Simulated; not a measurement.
System: AlGa3N4.

Input

```
crystal:
  lattice:
    - [5.1093665461, 0.0, 0.0001207252]
    - [0.0, 3.1446835987, 0.0]
    - [-0.003562688, 0.0, 5.4433533587]
  atoms:
    - { symbol: Al, position: [0.0006034213, 0.5, 0.6673576229] }
    - { symbol: Ga, position: [0.499116703, 0.5, 0.3349195803] }
    - { symbol: Ga, position: [0.4990273856, 0.0, 0.8315570003] }
    - { symbol: Ga, position: [0.9998617814, 0.0, 0.1661805292] }
    - { symbol: "N", position: [0.1196687533, 0.5, 0.3400974158] }
    - { symbol: "N", position: [0.1176459789, 0.0, 0.8263760583] }
    - { symbol: "N", position: [0.6204436398, 0.0, 0.1662162875] }
    - { symbol: "N", position: [0.6312323466, 0.5, 0.6672965057] }
basis:
  ecutwfc: 420
kpoints:
  mp_grid: { grid: [6, 8, 6] }
hamiltonian:
  xc: pbesol
scf:
  occupations: { method: gaussian, width: 0.02 }
output:
  forces: true
  stress: true
  eigenvalues: true
  write_density: true
  write_potential: true
  elf: true
  volumetric_format: npy
relax:
  adjacent_minimum: "off"
  f_tol: 0.008
  max_steps: 50
  cell: { stress_tol: 0.08, p_target: 2.0 }
```

Command:

```sh
dft run input.yaml --threads 2 --pin off --max-ram 5120MiB --backend cpu --events-out ev --progress --plain --runs-dir out
```

Below, planes, directions and counts refer to the conventional cell (a = 5.12 Å, b = 3.15 Å, c = 5.46 Å, α = 90.00°, β = 90.04°, γ = 90.00°).

The fields are those of the run's last geometry, not of the input's.

Space group Pm; a cell that goes back to a database of computed crystals (as listed there, or changed since), not necessarily the ambient phase; computed pressure about 2 GPa in this cell.

Computed with DFT PBEsol, scalar-relativistic, plane waves, PAW.

Predict the valence pseudo-density and electron localisation function between the atoms.

Al–N (1.89 Å): the density is about 0.69 e/Å³ at the midpoint; the ELF peaks at about 0.90 between the atoms (a shared but strongly polarised pair).
Ga–N (1.94 Å): the density is about 0.77 e/Å³ at the midpoint; the ELF peaks at about 0.85 in the valence shell of N, 0.7 Å from its nucleus, and is about 0.50 at the midpoint.

Metal or insulator at this level of theory?

It is gapped, with a Kohn–Sham gap of 2.4 eV on the k-point mesh, an upper bound to the gap of this method.

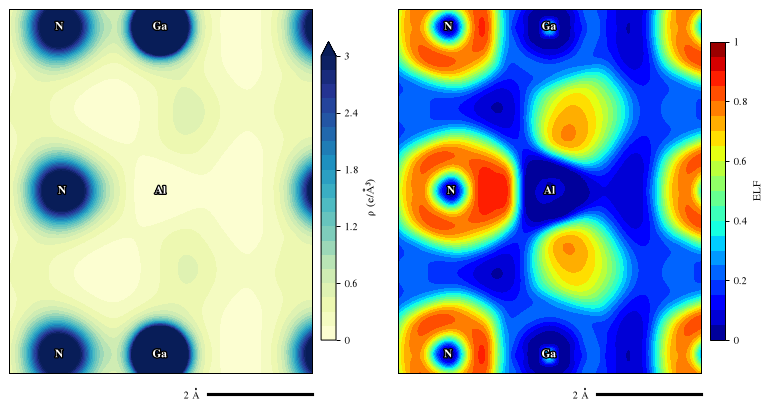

Computed valence pseudo-density and electron localisation function on the (011) plane of the conventional cell, in this order. Atoms just off the plane (Ga, 0.9 Å away and N, 0.9 Å away) can leave unmarked features too.

Timing: the run behind this (8 atoms in its input) took 69 s of wall time on 2 threads of virtual AMD Turin (Zen 5), with a peak memory of 0.6 GiB. The host was shared with other jobs. The program was a development build.
